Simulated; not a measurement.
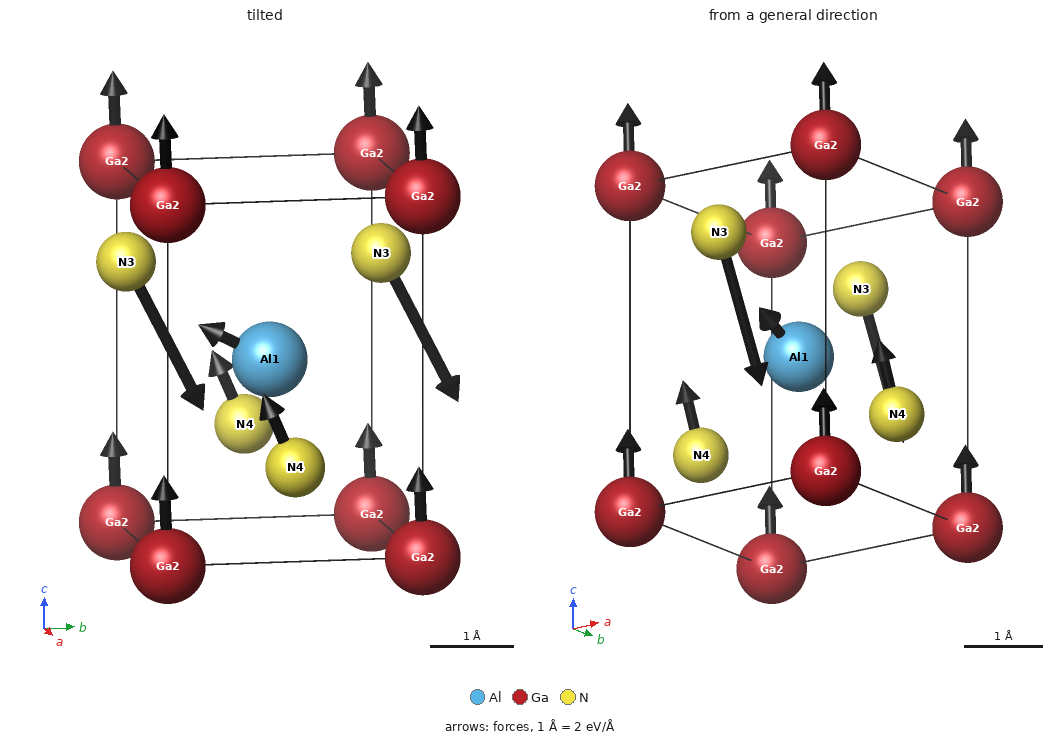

We look at a spheres-only model of the crystal slightly off an axis and from a general direction. The wireframe shows the simulation cell. The arrows are the computed forces on the atoms.

System: AlGaN$_{2}$. The calculation used DFT r2SCAN, scalar-relativistic, plane waves, PAW, with wavefunction cutoff 500 eV, the zone sampled with 8×8×6 points, Gaussian smearing of 0.05 eV, no spin polarisation.

### Is the structure at rest?

No. The atoms still feel forces of up to about 3.5 eV/Å, far above a usual threshold of 0.01 to 0.03 eV/Å.

### Identify the atom with the maximum force.

N3, about 3.5 eV/Å.

### What is the average force on each element?

Mean magnitudes: about Al 1.1 eV/Å, Ga 1.4 eV/Å, N 2.4 eV/Å.

Origin of the cell: a structure listed in the Materials Project. The cell was then strained or its atoms displaced on purpose. It was the input of a calculation with the program.

The r2SCAN single point behind this (4 atoms in its input) took 10 s of wall time on 2 threads of Intel Xeon Platinum 8259CL (Skylake/Cascade Lake), with a peak memory of 0.54 GiB. The host was shared, so the time is rough. The program was a development build.
